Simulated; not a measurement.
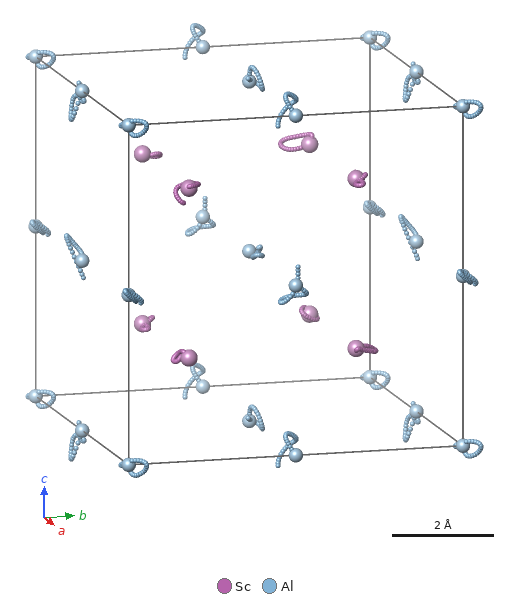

A Born-Oppenheimer molecular dynamics run of a 16-atom cell of ScAl (set up in Pm-3m), 198 fs long. Dots mark each atom's position at evenly spaced times, in the colour of its element; spheres stand at the starting positions. Seen slightly off an axis in the simulation cell.

The calculation used an electronic-structure code, DFT PBEsol, scalar-relativistic, plane waves, PAW. Set-up: plane-wave cutoff 420 eV; k-point mesh 2 × 2 × 2; Fermi-Dirac smearing 0.155 eV; volume 1.06 times that of the reference cell; constant energy (NVE); velocities drawn for 1800 K; time step 6 fs.

The input:
```yaml
crystal:
  lattice:
    - [6.8729020517, 0.0, 0.0]
    - [0.0, 0.0, -6.8729020517]
    - [0.0, 6.8729020517, 0.0]
  atoms:
    - { symbol: Sc, position: [0.25, 0.25, 0.25] }
    - { symbol: Sc, position: [0.25, 0.75, 0.25] }
    - { symbol: Sc, position: [0.25, 0.25, 0.75] }
    - { symbol: Sc, position: [0.25, 0.75, 0.75] }
    - { symbol: Sc, position: [0.75, 0.25, 0.25] }
    - { symbol: Sc, position: [0.75, 0.75, 0.25] }
    - { symbol: Sc, position: [0.75, 0.25, 0.75] }
    - { symbol: Sc, position: [0.75, 0.75, 0.75] }
    - { symbol: Al, position: [0.0, 0.5, 0.0] }
    - { symbol: Al, position: [0.0, 0.0, 0.0] }
    - { symbol: Al, position: [0.0, 0.5, 0.5] }
    - { symbol: Al, position: [0.0, 0.0, 0.5] }
    - { symbol: Al, position: [0.5, 0.5, 0.0] }
    - { symbol: Al, position: [0.5, 0.0, 0.0] }
    - { symbol: Al, position: [0.5, 0.5, 0.5] }
    - { symbol: Al, position: [0.5, 0.0, 0.5] }
basis:
  ecutwfc: 420
kpoints:
  mp_grid: { grid: [2, 2, 2], shift: [0.5, 0.5, 0.5] }
hamiltonian:
  xc: pbesol
scf:
  occupations: { method: fermi_dirac, width: 0.1551 }
  lower_state_search: "off"
  convergence: { dr2_threshold: 1.0e-07 }
output:
  forces: true
  stress: true
md:
  timestep: 6.0
  n_steps: 33
  ensemble: nve
  temperature: 1800.0
  initial_velocities: maxwell_boltzmann
  seed: 48909
```

Command:
```bash
dft run input.yaml --threads 4 --pin off --max-ram 5120MiB --backend cpu --events-out ev --progress --plain --runs-dir out
```

> Describe the motion.

Root-mean-square distances from the starting positions over the second half, with the common drift of all atoms taken out: Al 0.33 Å, Sc 0.27 Å. That is small against the typical shortest distance between atoms in the first frame, about 3.0 Å: the atoms vibrate about their sites and the arrangement holds. The mean temperature in the second half is 987 K (standard deviation 148 K). The first frame carries almost no forces, so kinetic energy first flows into potential energy: the temperature drops from 1800 to 502 K within 36 fs, and without a thermostat its mean stays below the start. The potential energy still changes at the end, so equilibrium isn't shown. The potential energy in the second half lies on average 100.0 meV per atom above the first frame. The mean pressure there is −2.4 GPa. The time step of 6 fs is long for the fastest vibrations here (lightest element aluminium).

Limits of the set-up: the k-point mesh may be coarse for a cell with partly filled bands.

The PBEsol dynamics run behind this (16 atoms in its input) needed 2.4 min on 4 threads (processor not recorded). The program was a development build.
